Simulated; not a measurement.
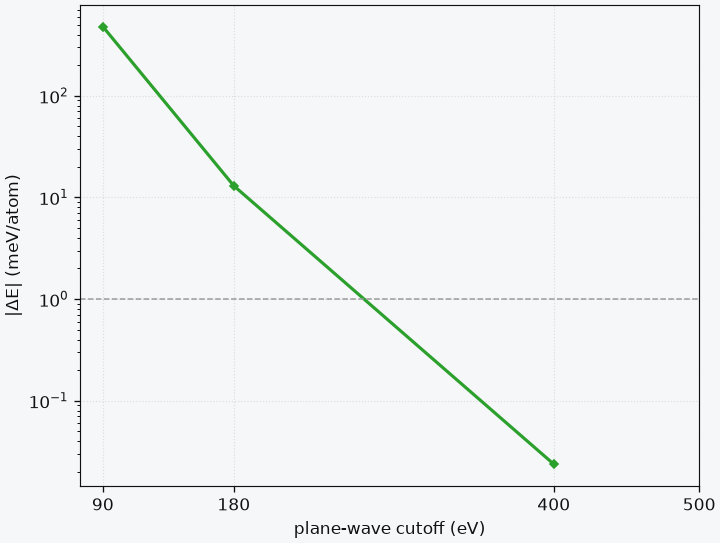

Scan of the plane-wave cutoff (density cutoff scaled with it).
The run: TiC (Fm-3m, 2 atoms in the cell), by DFT, PBE, all-electron LAPW, scalar-relativistic; 14×14×14 k-mesh, Fermi–Dirac smearing of 0.03 eV.
ΔE is the free energy less its value at the largest setting, 500 eV.
Dashed lines or grey bands mark the tolerance: 1 meV/atom.

Q: What is enough for the free energy to 1 meV/atom?

A: The free energy is within 1 meV/atom of the largest setting's value from 400 eV on. It is off by 480 meV/atom at 90 eV and 13 meV/atom at 180 eV (always above it). The smaller bases give higher energies, which fall towards the limit as the basis grows.

Run times: 4 timed runs behind this (inputs of 2 atoms) took 8.8 to 26 s of wall time each, on one thread (processor not recorded). The program was a development build.
